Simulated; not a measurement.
System: cubic perovskite-type CsPbCl$_{3}$, space group Pm-3m, 5 atoms in the cell, relaxed with r2SCAN.

Space group Pm-3m (No. 221). a = 5.677 Å, b = 5.677 Å, c = 5.677 Å, α = 90.00°, β = 90.00°, γ = 90.00°
```tsv
atom	site	symmetry	x	y	z
Cs	1a	m-3m	0.0000	0.0000	0.0000
Pb	1b	m-3m	0.5000	0.5000	0.5000
Cl	3c	4/mm.m	0.5000	0.5000	0.0000
```

Level of theory: PBE, built-in PAW set, no spin polarisation, no spin-orbit coupling, 4×4×4 k mesh, 420 eV cutoff.

What will the density of states look like?

There is a gap; over the k points computed it is 2.09 eV (direct to within 0.02 eV). Within the window shown, the tallest peak of the filled states lies 2.4 eV under the valence-band top, at about 13 states per eV and cell.

Spin-orbit coupling is left out, which matters for Pb. CsPbCl3 is cubic only at high temperature; at room temperature it is distorted.

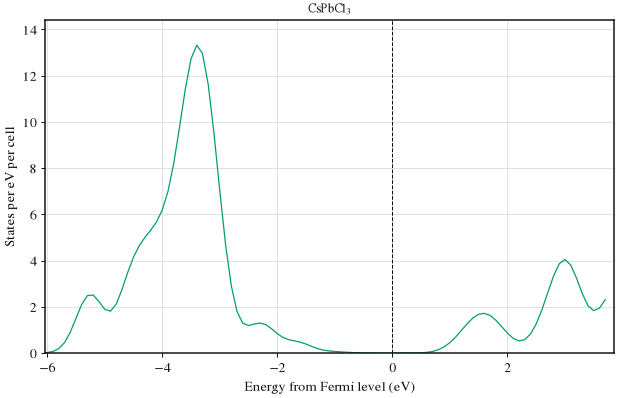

Density of states. Energies are counted from the Fermi level. The DOS curve is built from the levels of the k mesh with Gaussians 0.55 eV wide, which also blur the band edges; ripples of that width can come from the mesh.

The PBE band structure behind this (5 atoms in its input) took 5 s of wall time on 2 threads of AMD EPYC 7R13 (Zen 3). Launch command: `dft run input.yaml --threads 2 --pin off --max-ram 29491MiB --backend cpu --events-out ev --progress --plain --runs-dir out`. The host was shared, and the program was a development build.
